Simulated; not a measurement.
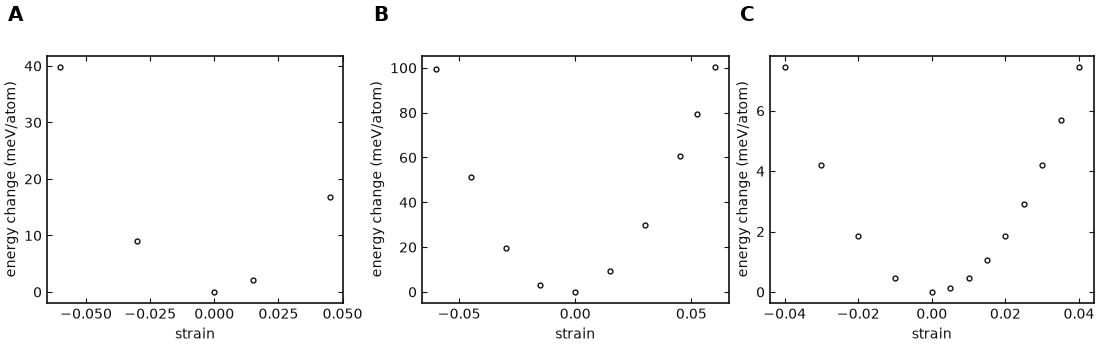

Each panel shows the energy change against strain for one of these solids: AlNi, Pm-3m (No. 221), 11.7 Å³/atom, strain pattern [0, 0, 0, 0, 1, 0]; Ir, Fm-3m (No. 225), 14.1 Å³/atom, strain pattern [0, 0, 1, 0, 0, 0]; SnSe₂, P-3m1 (No. 164), 25.9 Å³/atom, strain pattern [1, 0, 0, 0, 0, 0].

Computed with an electronic-structure code: homogeneous strain of a crystal along one Voigt pattern with engineering shear, fractional coordinates fixed, by plane-wave density functional theory with PAW datasets, free energies less that of the undisturbed cell; scalar-relativistic. Level: PBEsol, no spin polarisation.

Match the panels to the solids.

Answer. A is SnSe₂ (energy change from 0.00 meV/atom to 39.82 meV/atom); B is Ir (energy change from 0 meV/atom to 100 meV/atom); C is AlNi (energy change from 0.00 meV/atom to 7.45 meV/atom).

For AlNi, limits of the calculation: no spin polarisation, a magnetic state may lie lower.

For Ir, limits of the calculation: reference crystal is not relaxed.

Run times: 24 of the runs behind this (PBEsol single point) needed 2.8 to 59 s of wall time each (median 22 s), on 1 to 2 threads of various Arm Neoverse and Intel Xeon processors. The hosts were shared, and the program was a development build.
